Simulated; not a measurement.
# Cr2C (P-3m1): notebook

Runs on Cr2C. Level: PBEsol. Tasks: single point.

Everything below comes from runs of the program. Logs are shortened: lines on timing, memory, paths and dates and some standing lists are left out, and cuts for length are marked.

## (1) The crystal as given

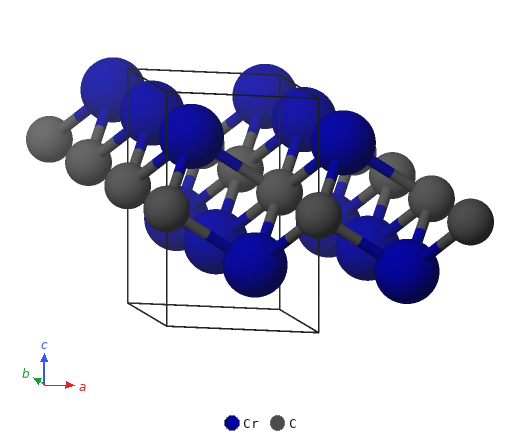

The structure, seen slightly off an axis (chromium blue, carbon dark grey).

The cell comes from a database or a generator and needn't be the stable form of this composition.

## (2) Single point, PBEsol

input.yaml reads:

```yaml
crystal:
  lattice:
    - [2.815536182, 0.0, 0.0]
    - [-1.407768091, 2.4383258589, 0.0]
    - [0.0, 0.0, 4.23091597]
  atoms:
    - { symbol: Cr, position: [0.3333333333, 0.6666666667, 0.7532927] }
    - { symbol: Cr, position: [0.6666666667, 0.3333333333, 0.2467073] }
    - { symbol: C, position: [0.0, 0.0, 0.5] }
hamiltonian:
  xc: pbesol
  pseudopotentials: { kind: paw }
kpoints:
  mp_grid: { grid: [11, 11, 6] }
scf:
  occupations: { method: fermi_dirac, width: 0.05 }
output:
  forces: true
  stress: true
  eigenvalues: true
  write_density: true
  write_potential: true
  elf: true
  volumetric_format: npy
```

Potentials or basis: built-in PAW.

Started as:

```sh
dft run input.yaml --threads 2 --pin off --max-ram 5632MiB --backend cpu --events-out ev --progress --plain --runs-dir out
```

What it wrote:

```text
Warning: RAYON_NUM_THREADS=2 ignored (pool sized by the plan → 2); use --threads N
Engine: dft, aarch64-unknown-linux-gnu
Pseudopotentials: kind: paw
Pseudopotential: Cr, paw, valence charge 14, recommended cutoff 420 eV (normal), Cr.paw
Pseudopotential: C, paw, valence charge 4, recommended cutoff 420 eV (normal), C.paw
Functional definition: PBEsol
  exchange = pbesol_x
  correlation = pbesol_c
Crystal: 3 atoms, lattice volume = 29.046 Å³
Basis set: ecut = 420 eV, 579 PW (Γ), exchange–correlation on 40×40×60 points (8 copies of the dense FFT grid, shifted against one another)
Bands: 20, of which v1, the nominal top of the filled ones, is band 16 counted from 1 (15 counted from 0)
Symmetry: 12 space group operations
Space group: P-3m1 (ITA 164), of the structure as read, at distance tolerance 3.1e-5 Å
k-points: 84 of 726
Non-local potential: Cr, projectors of the file, l = 0: 3, l = 1: 2, l = 2: 3, l = 3: 1
Non-local potential: C, projectors of the file, l = 0: 2, l = 1: 2, l = 2: 1
PAW form: soft (Blöchl's): semilocal exchange-correlation on the pseudo side does not see the compensation charge
PAW frozen core: Cr, regenerated for the run's functional, and the local potential with it (the file was generated under x = pbe(κ = 0.804, μ = 0.2195149727645171), c = pbe(β = 0.06672455060314922))
PAW frozen core: C, regenerated for the run's functional, and the local potential with it (the file was generated under x = pbe(κ = 0.804, μ = 0.2195149727645171), c = pbe(β = 0.06672455060314922))
PAW one-centre angular grid: Cr, 590 points (default); XC on 64 Gauss nodes
PAW one-centre angular grid: C, 110 points (default); XC on 64 Gauss nodes
Initial density: superposition of atomic densities (neutral atoms: chi_scale 0, normalization atom), corrected by the library's trained network
Initial wavefunctions: pseudopotential atomic-orbital guess
Functional: x = pbesol(κ = 0.804, μ = 0.12345679012345678), c = pbesol(β = 0.046)
SCF iter   1: F=—  HF=-6945.447001 eV  |F-HF|=—  |Δ(HF+E_count)|=         —  Δρ=1.83e-2  dr2=7.13e-2  ethr=1.77e-3  ⟨swp⟩=3.8  Hψ=6157  notcnv=0
preconditioner: auto → none  [metal: Δε(μ)=0.009 eV  Ē_g=5.485 eV  σ=0.050 eV  W_gap=0.04  n_scr=8 (ndim 8)  ℏωp=27.6 eV  f_vac=0.000  D(μ)=1.92/eV (n_scr^D=22)  sad-step TF]
SCF iter   2: F=—  HF=-6945.429772 eV  |F-HF|=—  |Δ(HF+E_count)|=   1.72e-2  Δρ=4.77e-3  dr2=4.87e-3  ethr=2.23e-4  ⟨swp⟩=2.7  Hψ=3466  notcnv=0
SCF iter   3: F=—  HF=-6945.428266 eV  |F-HF|=—  |Δ(HF+E_count)|=   1.51e-3  Δρ=1.06e-3  dr2=2.47e-4  ethr=1.52e-5  ⟨swp⟩=2.0  Hψ=2352  notcnv=0
SCF iter   4: F=—  HF=-6945.428221 eV  |F-HF|=—  |Δ(HF+E_count)|=   4.51e-5  Δρ=5.06e-4  dr2=1.37e-4  ethr=7.72e-7  ⟨swp⟩=2.0  Hψ=2380  notcnv=0
SCF iter   5: F=—  HF=-6945.428202 eV  |F-HF|=—  |Δ(HF+E_count)|=   1.91e-5  Δρ=1.56e-4  dr2=4.76e-6  ethr=4.28e-7  ⟨swp⟩=2.0  Hψ=2357  notcnv=0
SCF iter   6: F=—  HF=-6945.428176 eV  |F-HF|=—  |Δ(HF+E_count)|=   2.59e-5  Δρ=5.65e-5  dr2=4.59e-7  ethr=1.49e-8  ⟨swp⟩=2.0  Hψ=2339  notcnv=0
SCF iter   7: F=-6945.428176 eV  HF=-6945.428176 eV  |F-HF|=7.00e-10  |Δ(HF+E_count)|=   3.70e-7  Δρ=3.26e-6  dr2=2.04e-9  ethr=3.13e-10  ⟨swp⟩=8.7  Hψ=10150  notcnv=0
SCF 1 converged in 7 iterations: F = -6945.428176 eV  dr2 = 2.04e-9
SCF converged after 7 iterations
Free energy (F): -6945.428176 eV
Harris-Foulkes:  -6945.428176 eV  (|F-HF|=7.00e-10)
Internal energy: -6945.411498 eV  (E = F + TS)
E sigma→0 (E₀):  -6945.419837 eV
Entropy (-TS):   -0.016679 eV (-5.560 meV/atom)
Fermi energy:    18.018360 eV
--- Per-component energies (eV) ---
  E_band       = -299.020529
  E_kinetic    = 777.873384
  E_local      = -2600.414388  (includes V_loc(G=0)·N_el)
  E_nonlocal   = 186.082485
  E_hartree    = 1118.700566
  E_xc         = -327.401626
  E_vxc        = -417.796183  (∫ρ·V_xc dr)
  E_paw        = -2428.203486  (= ΣΔE_a)
  E_vpaw       = -482.170444  (= ΣTr[D̂ρ^β])
  E_aug_tail   = 0.000724  (compensation charges beyond the density's cutoff)
  E_ewald      = -3672.390257
  E_core_change = 0.341100  (= ΣΔE_core)
  E_smearing   = -0.016679  (= −TS)
  E_closure    = 0.000000  (closes the sum)
  Σ components = -6945.428176   (vs F -6945.428176, Δ=0.00e0)
--- Forces (eV/Å), atoms counted from 1 ---
  atom   1  Cr     0.00000000     0.00000000    -0.21407981
  atom   2  Cr     0.00000000    -0.00000000     0.21407981
  atom   3  C      0.00000000    -0.00000000     0.00000000
  max |Σ_I F_I| component: 7.40e-17 eV/Å
--- Stress (GPa, compression-positive) ---
       -5.567671      -0.000000      -0.000000
       -0.000000      -5.567671       0.000000
       -0.000000      -0.000000      -4.534020
  P = ⅓ Tr σ = -5.2231 GPa (-52.231 kbar)
--- Band table (eV; the first three rows and the last of 84) ---
  k-point 0: bands = ["-53.8042", "-53.6893", "-25.5308", "-25.1351", "-25.1351", "-25.0441", "-25.0441", "-24.9398", "4.3385", "11.3199", "14.0630", "14.0630", "15.5821", "17.1377", "17.1377", "17.1981", "17.2406", "17.2406", "18.4085", "18.4085"]
  k-point 1: bands = ["-53.7965", "-53.6970", "-25.4926", "-25.1291", "-25.1291", "-25.0501", "-25.0501", "-24.9806", "4.4409", "11.0789", "13.9872", "13.9872", "15.6332", "16.9699", "16.9699", "17.0517", "17.4390", "17.4390", "18.6022", "18.6022"]
  k-point 2: bands = ["-53.7756", "-53.7182", "-25.3874", "-25.1128", "-25.1128", "-25.0908", "-25.0665", "-25.0665", "4.6634", "10.5892", "13.8553", "13.8553", "15.8418", "16.6641", "16.6641", "16.7291", "17.9893", "17.9893", "18.8048", "18.8048"]
  k-point 83: bands = ["-53.7016", "-53.7016", "-25.4360", "-25.4347", "-25.3019", "-25.2878", "-25.0442", "-25.0438", "6.8084", "11.7477", "12.3074", "13.2220", "16.0703", "16.1061", "16.3200", "17.6169", "18.4319", "18.6511", "19.9839", "20.2736"]
```

It took 2.4 s on 2 threads of Arm Neoverse V1, shared host; peak memory 0.33 GiB.

What came out:

- Free energy: -6945.4282 eV
- Pressure: -5.2 GPa
- Largest force: 0.214 eV/Å
- Band gap on the k mesh: none (metal or under the smearing width)

Forces on the atoms (eV/Å):
```
Cr   0.000  0.000 -0.214
Cr   0.000  0.000  0.214
C    0.000  0.000  0.000
```

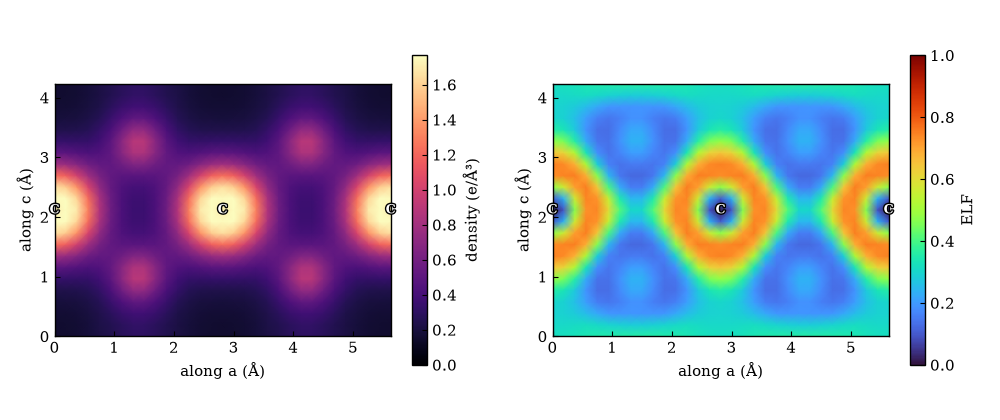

Density (left) and ELF (right) in the ac plane at y = 0.000 (fractional), which holds C. Only atoms in the plane are labelled. Both are smooth PAW fields of the valence electrons: close to the nuclei they are not physical.

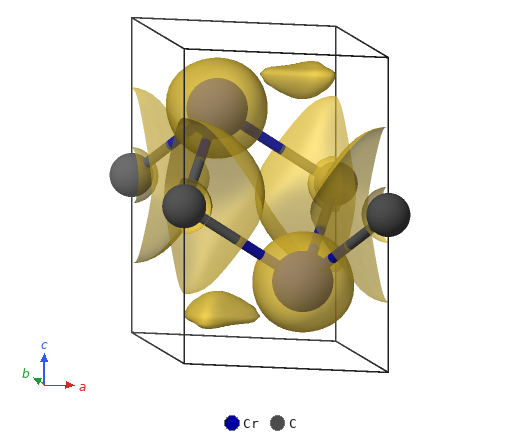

Surface of ELF = 0.46, just under the lower of the main maxima, in one cell; it is cut at the cell's faces.

ELF peaks at 0.76 in the shell around C, 0.7 Å from C; 0.52 between the atoms, 1.6 Å from Cr.

Caveat: the PAW data sets come from PBE, with cores solved anew for the run's functional, which leaves a small shift of forces and pressure.

## (3) Single point, PBEsol, collinear spin, ferromagnetic start

input.yaml reads:

```yaml
crystal:
  lattice:
    - [2.815536182, 0.0, 0.0]
    - [-1.407768091, 2.4383258589, 0.0]
    - [0.0, 0.0, 4.23091597]
  atoms:
    - { symbol: Cr, position: [0.3333333333, 0.6666666667, 0.7532927], spin: 3.0 }
    - { symbol: Cr, position: [0.6666666667, 0.3333333333, 0.2467073], spin: 3.0 }
    - { symbol: C, position: [0.0, 0.0, 0.5] }
hamiltonian:
  xc: pbesol
  pseudopotentials: { kind: paw }
magnetization:
  spin_polarized: true
kpoints:
  mp_grid: { grid: [11, 11, 6] }
scf:
  occupations: { method: fermi_dirac, width: 0.05 }
output:
  forces: true
  stress: true
  eigenvalues: true
```

Potentials or basis: built-in PAW.

Started as:

```sh
dft run input.yaml --threads 2 --pin off --max-ram 5632MiB --backend cpu --events-out ev --progress --plain --runs-dir out
```

What it wrote:

```text
Warning: RAYON_NUM_THREADS=2 ignored (pool sized by the plan → 2); use --threads N
[... 7 set-up lines as earlier in the session ...]
Crystal: 3 atoms, lattice volume = 29.046 Å³
Basis set: ecut = 420 eV, 579 PW (Γ), exchange–correlation on 40×40×60 points (8 copies of the dense FFT grid, shifted against one another)
Bands: 23, of which v1, the nominal top of the filled ones, is band 16 counted from 1 (15 counted from 0)
[... 57 lines left out ...]
  E_closure    = 0.000000  (closes the sum)
  Σ components = -6945.428176   (vs F -6945.428176, Δ=0.00e0)
--- Forces (eV/Å), atoms counted from 1 ---
  atom   1  Cr    -0.00000000     0.00000000    -0.21410928
  atom   2  Cr    -0.00000000    -0.00000000     0.21410928
  atom   3  C      0.00000000    -0.00000000     0.00000000
  max |Σ_I F_I| component: 5.55e-17 eV/Å
--- Stress (GPa, compression-positive) ---
       -5.567618       0.000000      -0.000000
       -0.000000      -5.567618       0.000000
       -0.000000       0.000000      -4.534129
  P = ⅓ Tr σ = -5.2231 GPa (-52.231 kbar)
--- Band table (eV; the first three rows and the last of 168) ---
  k-point 0 ↑: bands = ["-53.8042", "-53.6893", "-25.5308", "-25.1351", "-25.1351", "-25.0441", "-25.0441", "-24.9398", "4.3385", "11.3199", "14.0630", "14.0630", "15.5821", "17.1377", "17.1377", "17.1981", "17.2406", "17.2406", "18.4085", "18.4085", "20.5075", "24.1332", "24.1332"]
  k-point 1 ↑: bands = ["-53.7966", "-53.6971", "-25.4926", "-25.1291", "-25.1291", "-25.0501", "-25.0501", "-24.9806", "4.4409", "11.0789", "13.9872", "13.9872", "15.6332", "16.9698", "16.9698", "17.0517", "17.4390", "17.4390", "18.6022", "18.6022", "20.9980", "23.9225", "23.9225"]
  k-point 2 ↑: bands = ["-53.7757", "-53.7182", "-25.3875", "-25.1128", "-25.1128", "-25.0908", "-25.0665", "-25.0665", "4.6634", "10.5892", "13.8553", "13.8553", "15.8418", "16.6641", "16.6641", "16.7291", "17.9893", "17.9893", "18.8047", "18.8047", "21.9443", "23.4909", "23.4909"]
  k-point 83 ↓: bands = ["-53.7017", "-53.7016", "-25.4361", "-25.4348", "-25.3019", "-25.2878", "-25.0442", "-25.0438", "6.8084", "11.7477", "12.3074", "13.2220", "16.0703", "16.1061", "16.3200", "17.6168", "18.4318", "18.6511", "19.9839", "20.2736", "21.6581", "21.9023", "24.4665"]
```

Wall time 6.3 s (2 threads of Arm Neoverse V1, shared host); peak memory 0.39 GiB.

Results:

```yaml
Free_energy: -6945.4282 eV
Pressure: -5.2 GPa
Largest_force: 0.214 eV/Å
Band_gap_on_the_k_mesh: none (metal or under the smearing width)
Net_moment: 0.00 μB per cell
Absolute_moment: 0.00 μB per cell
```

Forces on the atoms (eV/Å):
```
Cr   0.000  0.000 -0.214
Cr   0.000  0.000  0.214
C    0.000  0.000  0.000
```

Levels at points of the mesh, in eV from the Fermi level:
Spin up:
```tsv
k point	band 13	band 14	band 15	band 16	band 17	band 18	band 19	band 20
(0.00, 0.00, 0.00)	-2.44	-0.88	-0.88	-0.82	-0.78	-0.78	0.39	0.39
(0.00, 0.00, -0.50)	-1.94	-1.56	-1.48	-1.48	0.37	0.37	0.74	0.74
```
Spin down:
| k point | band 12 | band 13 | band 14 | band 15 | band 16 | band 17 | band 18 | band 19 | band 20 | band 21 |
| --- | --- | --- | --- | --- | --- | --- | --- | --- | --- | --- |
| (0.00, 0.00, 0.00) | -3.96 | -2.44 | -0.88 | -0.88 | -0.82 | -0.78 | -0.78 | 0.39 | 0.39 | 2.49 |
| (0.00, 0.00, -0.50) | -4.22 | -1.94 | -1.56 | -1.48 | -1.48 | 0.37 | 0.37 | 0.74 | 0.74 | 4.41 |

Caveat: the starting moments collapsed, and a magnetic state may lie lower; the PAW data sets come from PBE, with cores solved anew for the run's functional, which leaves a small shift of forces and pressure; the starting moments weren't kept.
